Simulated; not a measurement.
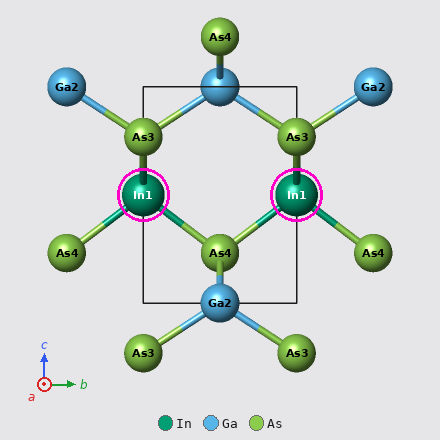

The system is InGaAs2 (P-4m2, No. 115; 4 atoms in the cell); the picture shows the reference structure. 
- Atom In1 is moved over a plane while all other atoms and the cell stay fixed (its periodic images move with it) (x along [1 0 0], y along [0 1 0], z along [0 0 1] of the conventional cell).
- First axis: shift of In1 along y. Second axis: shift of In1 along z.
- Grid: 5 × 5 points; 13 points were computed and 12 follow by symmetry.
- Points are written as (first, second).
- Energies: meV per cell, counted from the lowest grid point.
- The reference cell is the one listed in the database, not relaxed at this level. The cutoff is low, so the map carries basis-set noise.
- Level of theory: DFT r2SCAN, scalar-relativistic, plane waves, PAW. Settings: cutoff 250 eV, k-mesh 12×12×8 in the order of the run's cell vectors, gaussian smearing 0.15 eV, no spin polarisation.

Its coordinates:

```yaml
crystal:
  lattice:
    - [4.22500, 0.00000, 0.00000]
    - [0.00000, 4.22500, 0.00000]
    - [0.00000, 0.00000, 5.96215]
  atoms:
    - { symbol: In, position: [0.00000, 0.00000, 0.50000] }
    - { symbol: Ga, position: [0.50000, 0.50000, 0.00000] }
    - { symbol: As, position: [0.50000, 0.00000, 0.76848] }
    - { symbol: As, position: [0.00000, 0.50000, 0.23153] }
```

Range: shift of In1 along y from −0.2 to 0.2 Å; shift of In1 along z from −0.2 to 0.2 Å.

**What landscape does the calculation give?**

The lowest grid point is at (0.0 Å, 0.0 Å). The highest grid point, (−0.2 Å, −0.2 Å), lies 432 meV above the lowest.

| shift of In1 along z ↓, shift of In1 along y → | −0.2 | −0.1 | 0.0 | 0.1 | 0.2 |
| --- | --- | --- | --- | --- | --- |
| 0.2 | 246 | 198 | 183 | 198 | 246 |
| 0.1 | 133 | 65 | 45 | 65 | 133 |
| 0.0 | 126 | 30 | 0 | 30 | 126 |
| −0.1 | 227 | 90 | 45 | 90 | 227 |
| −0.2 | 432 | 245 | 183 | 245 | 432 |

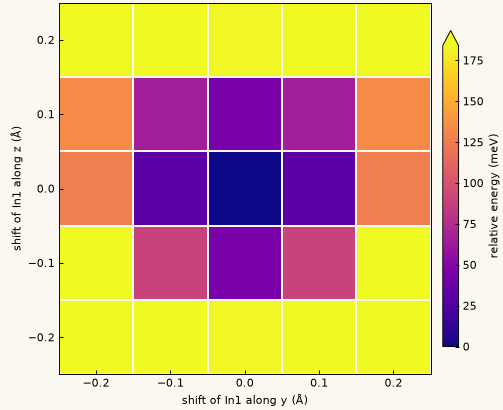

Drawn: one coloured cell a grid point, one colour for all values above the top of the scale.
